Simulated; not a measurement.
Consider MnCr2Se4.

```cif
data_structure
_symmetry_space_group_name_H-M 'P 1'
_symmetry_Int_Tables_number 1
_cell_length_a 13.7584
_cell_length_b 3.7052
_cell_length_c 6.4136
_cell_angle_alpha 90.000
_cell_angle_beta 117.714
_cell_angle_gamma 90.000
_cell_volume 289.45
loop_
_atom_site_label
_atom_site_type_symbol
_atom_site_fract_x
_atom_site_fract_y
_atom_site_fract_z
_atom_site_occupancy
Mn1 Mn 0.00000 0.00000 0.00000 1
Mn2 Mn 0.50000 0.50000 0.00000 1
Cr1 Cr 0.25831 0.00000 0.27048 1
Cr2 Cr 0.75831 0.50000 0.27048 1
Cr3 Cr 0.24169 0.50000 0.72952 1
Cr4 Cr 0.74169 0.00000 0.72952 1
Se1 Se 0.13096 0.00000 0.45816 1
Se2 Se 0.63096 0.50000 0.45816 1
Se3 Se 0.36904 0.50000 0.54184 1
Se4 Se 0.86904 0.00000 0.54184 1
Se5 Se 0.36324 0.00000 0.02480 1
Se6 Se 0.86324 0.50000 0.02480 1
Se7 Se 0.13676 0.50000 0.97520 1
Se8 Se 0.63676 0.00000 0.97520 1
```

Space group C2/m; a structure from a database of computed crystals, not necessarily the ambient phase; spin-polarised.

Method: DFT PBE, scalar-relativistic, plane waves, PAW.

**What can the converged valence pseudo-density, electron localisation function and spin density tell about the bonding?**

Mn–Se (2.64 Å): ρ is about 0.34 e/Å³ halfway; the ELF is about 0.50 at the midpoint.
Cr–Se (2.59 Å): ρ is about 0.38 e/Å³ halfway; the ELF is about 0.55 at the midpoint.
The spin density sits on Mn: +4.1 μB (×2); Cr: −2.7 μB (×4) in one cell of 14 atoms, with smaller moments on Se (up to +0.11 μB): ferrimagnetic (opposed moments on unlike sites) in this solution. The cell of the calculation (7 atoms) carries 1.0 μB of net spin moment.

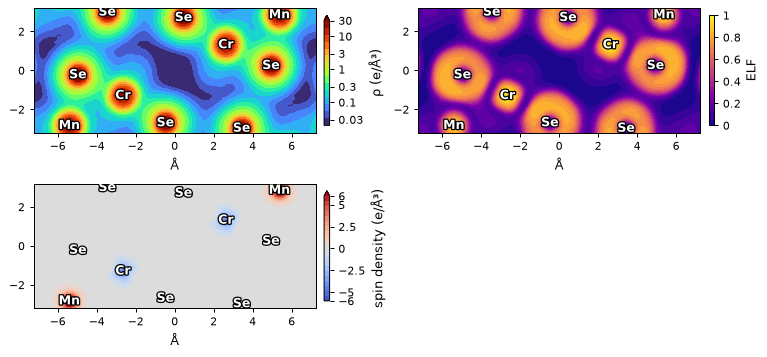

Computed valence pseudo-density, electron localisation function and spin density on the (010) plane of the conventional cell, in this order. 

Cost: the PBE single point behind this (7 atoms in its input) took 3.8 min on 2 threads of Arm Neoverse V2, with a peak memory of 2.3 GiB. The command was `dft run input.yaml --threads 2 --pin off --max-ram 5120MiB --backend cpu --events-out ev --progress --plain --runs-dir out`. The host was shared with other jobs. The program was a development build.
